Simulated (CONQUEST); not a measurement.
## GaN: single-point calculation

GaN (4 atoms in the cell), computed with Kohn-Sham DFT of a periodic cell, PBE, PseudoDojo NC PBE, no spin polarisation (CONQUEST 1.3).

The structure derives from a Materials Project entry. It belongs to a series of runs on one base structure; here: atoms moved at random by about 0.05 A.

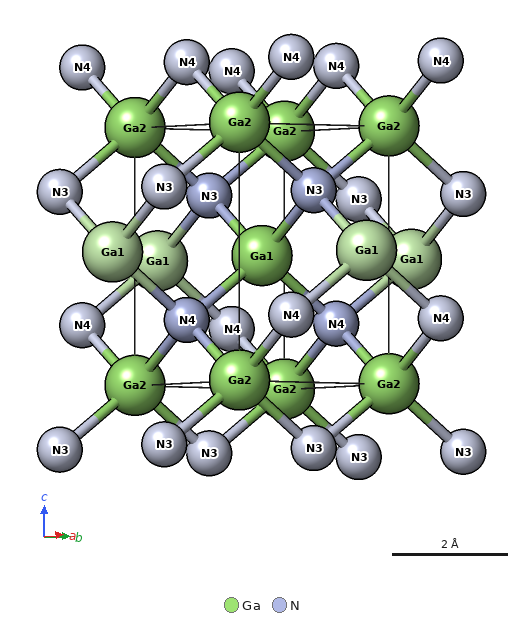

**Figure 1.** The structure as given in the input (ball-and-stick view of the cell of the calculation, seen at an oblique angle; neighbours outside the cell are drawn fainter; atoms are numbered from 1 in the order of the input).

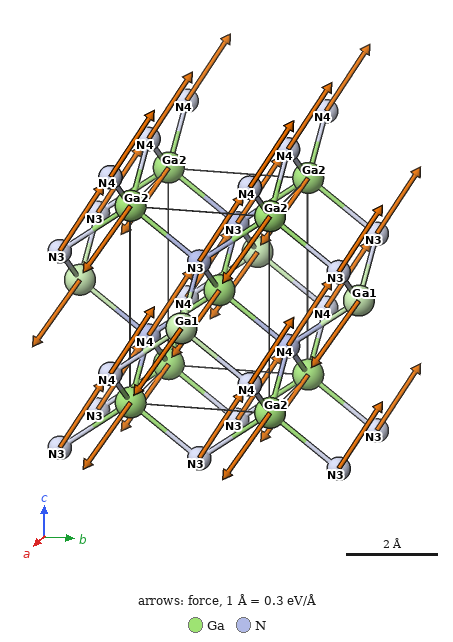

**Figure 2.** Forces on the atoms as orange arrows (ball-and-stick view of the cell of the calculation, seen slightly off an axis; neighbours outside the cell are drawn fainter; atoms are numbered from 1 in the order of the input). The largest act on Ga1, Ga2 (0.55 eV/Å); N3, N4 (0.54 eV/Å). The geometry is not a stationary point of this energy.

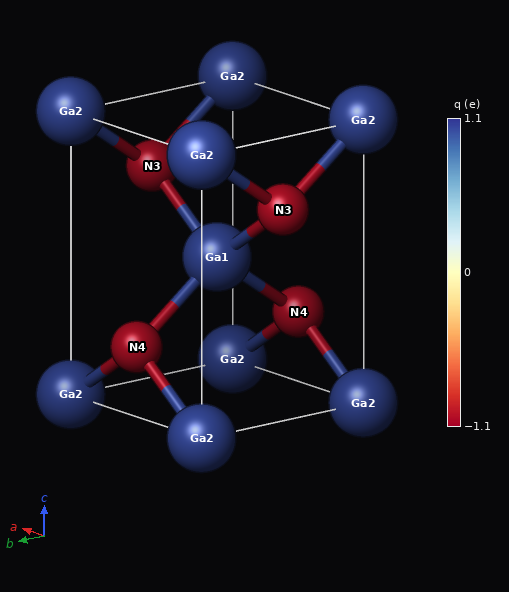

**Figure 3.** Mulliken charges, as the colour of each atom (ball-and-stick view of the cell of the calculation, seen at an oblique angle; atoms are numbered from 1 in the order of the input). By element: Ga +1.02 and N −1.02 e.

The input and output of the run follow.

## The input
```
IO.Title GaN
IO.Coordinates coords.dat
IO.FractionalAtomicCoords T
IO.Iprint 2
IO.Iprint_init 1
General.NumberOfSpecies 2
General.PseudopotentialType hamann
AtomMove.TypeOfRun static
AtomMove.FullStress T
Grid.GridCutoff 150
DM.SolutionMethod diagon
Diag.MPMesh T
Diag.GammaCentred T
Diag.MPMeshX 8
Diag.MPMeshY 8
Diag.MPMeshZ 6
Diag.kT 0.00183747
minE.SCTolerance 1e-6
SC.MaxIters 100
IO.AtomChargeOutput T
%block ChemicalSpeciesLabel
1 69.720 Ga
2 14.010 N
%endblock
```

Launched with:
```bash
OMP_NUM_THREADS=1 Conquest
```

## The program's output
```
Simulation cell dimensions:     6.0224 a0 x     6.0224 a0 x     8.5170 a0

      Atomic coordinates (a0)
         Atom         X         Y         Z  Species
            1    2.9935    3.0356    4.2787        1
            2    6.0047    0.0244    0.0202        1
            3    0.0119    2.9941    6.3481        2
            4    3.0231    6.0053    2.0896        2

         Monkhorst-Pack mesh:   8 x   8 x   6 gamma-centred
        This calculation includes non-local pseudopotentials,
         with a maximum core radius of      8.05697590

    Job title: GaN
    Job to be run: static calculation

    Ground state search:
      Support functions represented with PAO basis
      1:1 PAO to SF mapping
      Non-spin-polarised electrons
      Solving for the K matrix using diagonalisation
      Using Fermi-Dirac smearing

    Integration grid size:     36 x   36 x   48

    Integration grid spacing:  0.167 a0 x 0.167 a0 x 0.177 a0

    Number of species:  2
    --------------------------------------------------------
    |   #  mass (au)  Charge (e)  SF Rad (a0)  NSF  Label  |
    --------------------------------------------------------
    |   1     69.720      13.000        8.340   18  Ga     |
    |   2     14.010       5.000        5.678   13  N      |
    --------------------------------------------------------
          SCF tolerance:                 0.00000100
          SCF iterations:               100

    The functional used will be GGA PBE96

           radial cut-off to be used is taken to be max PAO cut-off radius for this species:    8.056976

           greatest ang. mom. for making density from PAOs:  2

           radial cut-off to be used is taken to be max PAO cut-off radius for this species:    5.483972

           greatest ang. mom. for making density from PAOs:  2
    Minimum blocs/proc is      972. Maximum blocs/proc is      972
    set_atom_dens: In set_atomic_density, electrons :      36.000000000000
 matrix_size & matrix_size_padH =           62          62

    Screened ion int: energy:    -137.431604844870 Ha

    new_SC_potl: Starting.  Tolerance:  0.10000E-05

    PulayMixSC: Starting Pulay mixing, A_up =  0.500 A_dn =  0.500
    PulayMixSC: Spin non-polarised calculation.
          Harris-Foulkes Energy            :      -173.851990711189103 Ha
          (TS=0 as O(N) or entropic contribution is negligible)
          DFT Total Energy                 :      -173.469542190466285 Ha
          Total number of electrons        :        35.999999999999865
    PulayMixSC: Pulay iteration     1 residual:              0.77029E-02
          Harris-Foulkes Energy            :      -173.740748239816213 Ha
          GroundState Energy (E-(1/2)TS)   :      -173.740748254235172 Ha
          Free Energy (E-TS)               :      -173.740748268654102 Ha
          DFT Total Energy                 :      -173.669513379289185 Ha
          Total number of electrons        :        36.000006205070349
    PulayMixSC: Pulay iteration     2 residual:              0.43526E-02
          Harris-Foulkes Energy            :      -173.715875653909222 Ha
          (TS=0 as O(N) or entropic contribution is negligible)
          DFT Total Energy                 :      -173.715436269835891 Ha
          Total number of electrons        :        36.000005065183352
    PulayMixSC: Pulay iteration     3 residual:              0.10473E-02
          Harris-Foulkes Energy            :      -173.715709017508232 Ha
          (TS=0 as O(N) or entropic contribution is negligible)
          DFT Total Energy                 :      -173.715690220485925 Ha
          Total number of electrons        :        36.000006936019872
    PulayMixSC: Pulay iteration     4 residual:              0.68977E-04
          Harris-Foulkes Energy            :      -173.715696087505421 Ha
          (TS=0 as O(N) or entropic contribution is negligible)
          DFT Total Energy                 :      -173.715696535033658 Ha
          Total number of electrons        :        36.000006819719609
    PulayMixSC: Pulay iteration     5 residual:              0.20251E-04
          Harris-Foulkes Energy            :      -173.715696579465998 Ha
          (TS=0 as O(N) or entropic contribution is negligible)
          DFT Total Energy                 :      -173.715696576155267 Ha
          Total number of electrons        :        36.000006854262487
    PulayMixSC: Pulay iteration     6 residual:              0.43729E-05
          Harris-Foulkes Energy            :      -173.715696578692729 Ha
          (TS=0 as O(N) or entropic contribution is negligible)
          DFT Total Energy                 :      -173.715696578681730 Ha
          Total number of electrons        :        36.000006845854820
    PulayMixSC: Pulay iteration     7 residual:              0.23983E-06
    PulayMixSC: Reached SCF tolerance of  0.23983E-06 after      7 iterations
      | Number of electrons      =        36.000007
      |* band energy as 2Tr[K.H] =       -22.396929730430358 Ha
      |  screened ion-ion energy =      -137.431604844870066 Ha
      |  Ha correction           =         0.303814197617080 Ha
      |  XC correction           =       -14.190969564056092 Ha
      |* Harris-Foulkes energy   =      -173.715696578692729 Ha
      |* DFT total energy        =      -173.715696578681730 Ha
      |  estimated accuracy      =        -0.000000000010999 Ha

    force: Forces on atoms (Ha/a0)
    force:  Atom   X              Y              Z
    force:     1   0.0047130017  -0.0051457719  -0.0081820527
    force:     2   0.0047130017  -0.0051457719  -0.0081820527
    force:     3  -0.0045177086   0.0046978430   0.0081984986
    force:     4  -0.0045177086   0.0046978430   0.0081984986

    force: Maximum force :        0.00819850(Ha/a0) on atom         4 in z direction
    force: Force Residual:        0.01061443 Ha/a0
    force: Total stress:        -11.06105158    -0.09980167     1.15206460 GPa
                            -0.09980167    -6.39365779     1.37866424
                             1.15206460     1.37866424    -8.87808783
    force: Average pressure:      8.77759906 GPa

    force: Finished force
    get_E_and_F: Change in energy during last step of electronic optimisation:  0.77327E-09

    BIBLIOGRAPHY: Please consider citing the following references in the conquest.bib file

    CONQUEST:         Bowler2002pt, Miyazaki2004, Nakata2020
    Basis:            Bowler2019
    DM:               Bowler:2006xr
    Pseudopotentials: Hamann2013, Bowler2019
    XC functional:    Perdew1996
```

## File coords.dat
```
    6.0224269986     0.0000000000     0.0000000000
    0.0000000000     6.0224269986     0.0000000000
    0.0000000000     0.0000000000     8.5169979397
4
  0.4970600000   0.5040560000   0.5023700000 1 T T T
  0.9970600000   0.0040560000   0.0023700000 1 T T T
  0.0019720000   0.4971520000   0.7453490000 2 T T T
  0.5019720000   0.9971520000   0.2453490000 2 T T T
```

## Key numbers

```json
{"quantity": "outcome", "value": "converged"}
{"quantity": "space group (tolerance 0.01 Å)", "value": "Cm (8)"}
{"quantity": "electrons treated", "value": "36"}
{"quantity": "free energy", "value": "−4727.0449 eV"}
{"quantity": "Fermi energy", "value": "−5.530 eV"}
{"quantity": "gap on the k-point mesh", "value": "1.76 eV"}
{"quantity": "pressure", "value": "8.78 GPa"}
{"quantity": "largest force (length of the vector)", "value": "0.553 eV/Å"}
{"quantity": "hardware", "value": "1 thread of Intel Xeon @ 2.50GHz (Skylake/Cascade Lake), 16 GiB of memory available, shared host"}
{"quantity": "wall time", "value": "4.5 min"}
{"quantity": "peak memory", "value": "0.87 GiB"}
```

The cell is under a pressure of 8.8 GPa at this level, so it is not at its volume of zero pressure.
